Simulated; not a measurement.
System: P.

The calculation's input:

```
crystal:
  lattice:
    - [3.2433618438, 0.0, 0.0]
    - [0.0, 34.3922867107, 0.0]
    - [0.0, 0.0, 4.6187636398]
  atoms:
    - { symbol: P, position: [0.0, 0.9696345808, 0.5900308428] }
    - { symbol: P, position: [0.0, 0.0303654192, 0.4099691572] }
    - { symbol: P, position: [0.5, 0.0303654192, 0.0900308428] }
    - { symbol: P, position: [0.5, 0.9696345808, 0.9099691572] }
kpoints:
  mp_grid: { grid: [6, 1, 4] }
  band_path:
    path:
      - [0.0, 0.0, 0.0]
      - [0.5, 0.0, 0.0]
      - [0.5, 0.5, 0.0]
      - [0.0, 0.5, 0.0]
      - [0.0, 0.0, 0.5]
      - [0.5, 0.0, 0.5]
      - [0.5, 0.5, 0.5]
      - [0.0, 0.5, 0.5]
      - [-0.0625, 0.0, 0.0]
    npoints: 1
hamiltonian:
  xc: hse06
scf:
  occupations: { method: fixed }
  n_extra_bands: 5
output:
  forces: true
  stress: true
  eigenvalues: true
  write_density: true
  write_potential: true
  elf: true
  volumetric_format: npy
```

Launched as:

```sh
dft run input.yaml --threads 4 --pin off --max-ram 4608MiB --backend cpu --events-out ev --progress --plain --runs-dir out
```

Below, planes, directions and counts refer to the conventional cell (a = 3.24 Å, b = 34.39 Å, c = 4.62 Å, α = 90.00°, β = 90.00°, γ = 90.00°).

Space group Pmna; a cell that goes back to a database of computed crystals (as listed there, or changed since), not necessarily the ambient phase; started from the database structure prototype, which need not be the ambient phase; changed on purpose from its base cell (epitaxial xy strain -1.4%).

Theory: DFT, HSE06, plane waves, PAW.

### What will maps of the valence pseudo-density and electron localisation function show?

P–P (2.25 Å): ρ at the midpoint is about 0.75 e/Å³; the ELF peaks at about 0.90 between the atoms: a covalent bond.

### Does the calculation give a band gap?

It is gapped, with a Kohn–Sham gap of 1.5 eV on the k-point mesh (the band edges may lie off the mesh, which would make the gap smaller).

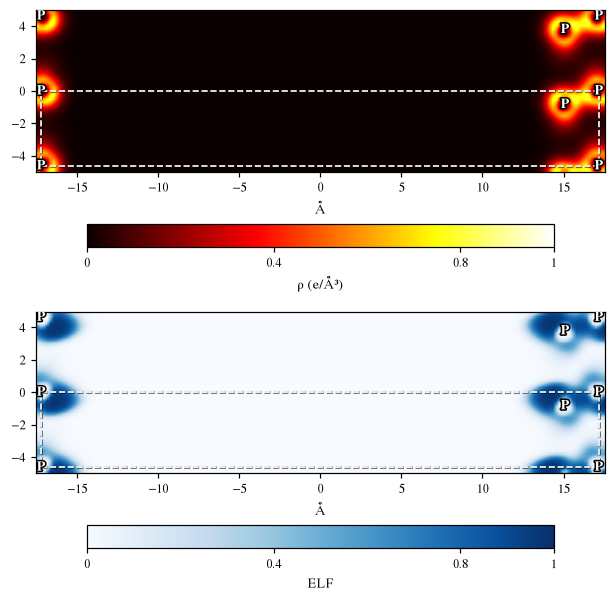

Computed valence pseudo-density and electron localisation function on the (100) plane of the conventional cell, in this order. 

Core electrons are frozen (PAW), and the valence fields are smoothed inside the atomic spheres.

The HSE06 single point behind this (4 atoms in its input) took 2.2 min of wall time on 4 threads of Intel Xeon 6975P-C (Granite Rapids), with a peak memory of 2 GiB. The host was shared, so the time is rough. The program was a development build.
